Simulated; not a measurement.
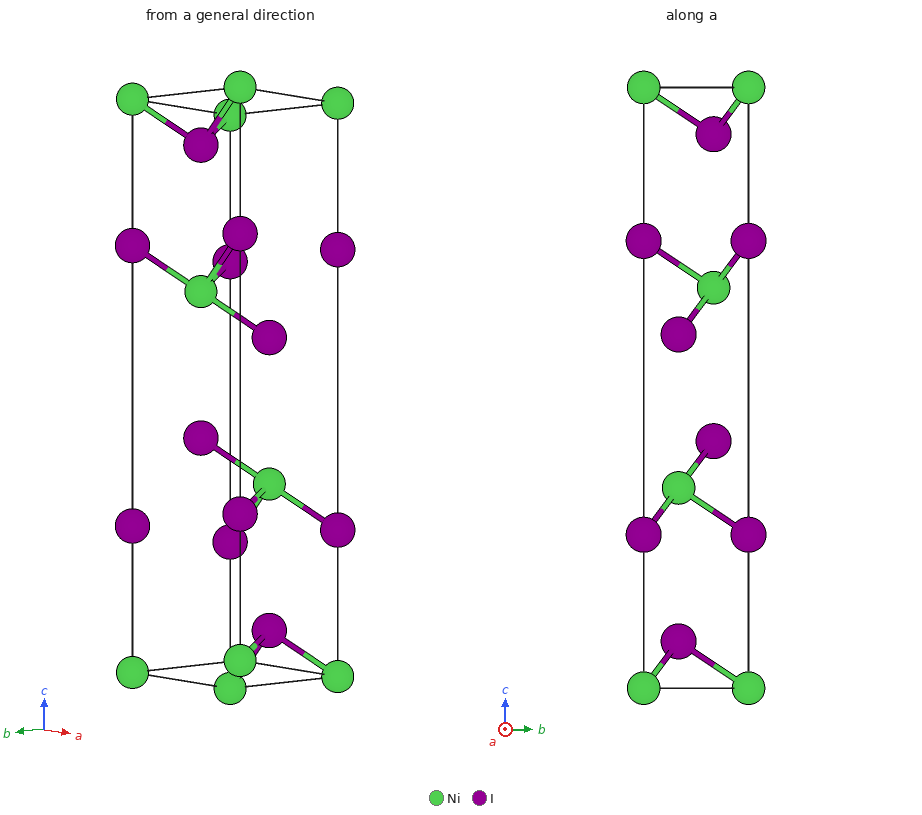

Shown here is a ball-and-stick view of the crystal, taken from a general direction and along the a axis. Lines trace the edges of the conventional unit cell.

Sticks mark I–Ni up to 3.42 Å (cut-off distances).

Question: What ratio of elements does the structure have?

Answer: NiI₂. The cell holds 3 Ni, 6 I, counting shared atoms by their share.

Question: State the lattice type.

Answer: Rhombohedral (trigonal R) lattice; the crystal system is trigonal.

Question: Determine the space group.

Answer: R-3m (No. 166), with Ni on 3a and I on 6c.

Question: Structure type?

Answer: Cadmium chloride (CdCl₂) type.

Question: What does the coordination shell of I look like?

Answer: Each I has three Ni in a trigonal pyramidal arrangement.

Question: Describe the bonded network.

Answer: The contacts within bonding distance build NiI2 layers parallel to (001).

It goes back to a structure as deposited in the Crystallography Open Database. The geometry comes from a coarse first relaxation with DFT PBE+D3(BJ), scalar-relativistic, plane waves, PAW.

Run time: a run of the PBE+D3(BJ) cell relaxation behind this (3 atoms in its input) took 34 s of wall time on one thread of Intel Xeon 6975P-C (Granite Rapids). Launch command: `dft run input.yaml --threads 1 --pin off --max-ram 2560MiB --backend cpu --events-out ev --progress --plain --runs-dir out`. The host was shared, so the time is rough. The program was a development build.
